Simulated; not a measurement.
System: Cu₂O, space group Pn-3m (No. 224).

Structure:
```
CELL_PARAMETERS angstrom
4.29824 0.00000 0.00000
0.00000 4.29824 0.00000
0.00000 0.00000 4.29824
ATOMIC_POSITIONS crystal
Cu 0.25000 0.25000 0.25000
Cu 0.25000 0.75000 0.75000
Cu 0.75000 0.75000 0.25000
Cu 0.75000 0.25000 0.75000
O 0.00000 0.00000 0.00000
O 0.50000 0.50000 0.50000
```

How it was computed, with an electronic-structure code: one atom of a crystal moved along a line, all else fixed, by plane-wave density functional theory with PAW datasets, free energies less that of the undisturbed cell, pressure positive in compression; scalar-relativistic. Level: PBE, no spin polarisation.

wave cutoff 420 eV; k mesh 8×8×8; occupations Gaussian; smearing width 0.05 eV; k shift (0, 0, 0) (mesh steps); start relaxed; moved atom 5; direction (0.5774, 0.5774, 0.5774) (Cartesian unit vector).

Predict the energy change, force along the direction (sum over moved atoms) and pressure against displacement. The displacement takes the values −0.10, −0.06, 0.00, 0.08 Å.

The energy rises on both sides of the starting structure, which is therefore the lowest of these points. The energy change is 0.0677 eV/cell at displacement −0.10 Å and 0.0571 eV/cell at 0.08 Å; the lowest computed point is at displacement 0.00 Å (0.0000 eV/cell), and no other minimum shows among the points. The force along the direction (sum over moved atoms) falls from 1.25 eV/Å at displacement −0.10 Å to −1.52 eV/Å at 0.08 Å, and changes sign near 0.00 Å. The pressure goes from 0.334 GPa at displacement −0.10 Å to 0.287 GPa at 0.08 Å, not monotonically, with a low of 0.005 GPa at 0.00 Å.

| displacement (Å) | energy change (eV/cell) | force along the direction (sum over moved atoms) (eV/Å) | pressure (GPa) |
| --- | --- | --- | --- |
| −0.10 | 0.0677 | 1.25 | 0.334 |
| −0.06 | 0.0259 | 0.82 | 0.131 |
| 0.00 | 0.0000 | 0.00 | 0.005 |
| 0.08 | 0.0571 | −1.52 | 0.287 |

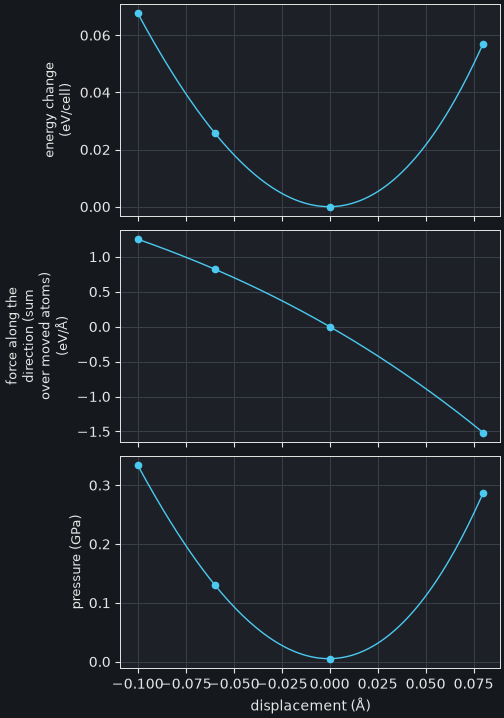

Time and hardware: 4 of the runs behind this (PBE single point; inputs of 6 atoms) took 21 to 58 s of wall time each, on one thread of Intel Xeon at 2.5 GHz (Skylake/Cascade Lake). Launch command: `dft run input.yaml --threads 1 --pin off --max-ram 2560MiB --backend cpu --events-out ev --progress --plain --runs-dir out`. The hosts were shared with other jobs. The program was a development build.
